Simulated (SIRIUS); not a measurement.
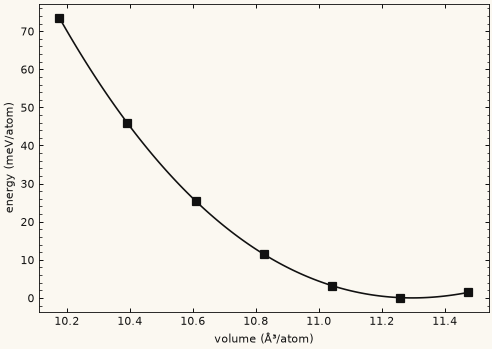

The figure shows the energy against volume.

Calculation (SIRIUS 7.12.0): all-electron LAPW DFT, collinear spins; energies at scaled volumes of the given cell, shape and fractions fixed, counted from the fit's minimum, third-order Birch-Murnaghan fit. Level: PBE, collinear spin.

For which of these solids was it computed?
A. FeSi₂, P4/mmm (No. 123)
B. MnBr₂, P-3m1 (No. 164)
C. CuNi, R-3m (No. 166)

C, CuNi: energy from 0.01 meV/atom to 73.56 meV/atom, V0 11.3 Å³/atom, B0 171 GPa. The others give: FeSi₂, energy from 0.02 meV/atom to 50.70 meV/atom, V0 12.54 Å³/atom, B0 187 GPa; MnBr₂, energy from 0.17 meV/atom to 28.91 meV/atom, V0 26.77 Å³/atom, B0 41.1 GPa.

For CuNi, limits of the calculation: shape and atomic fractions are frozen while scaling, which makes layered, chain and framework solids too stiff.

For FeSi₂, limits of the calculation: shape and atomic fractions are frozen while scaling, which makes layered, chain and framework solids too stiff.

For MnBr₂, limits of the calculation: shape and atomic fractions are frozen while scaling, which makes layered, chain and framework solids too stiff.

Timing: 3 timed runs behind this (PBE equation of state; inputs of 2 to 3 atoms) took 18 to 34 min of wall time each, on 1 to 2 threads of Arm Neoverse V1 or Arm Neoverse V2. The hosts were shared with other jobs.
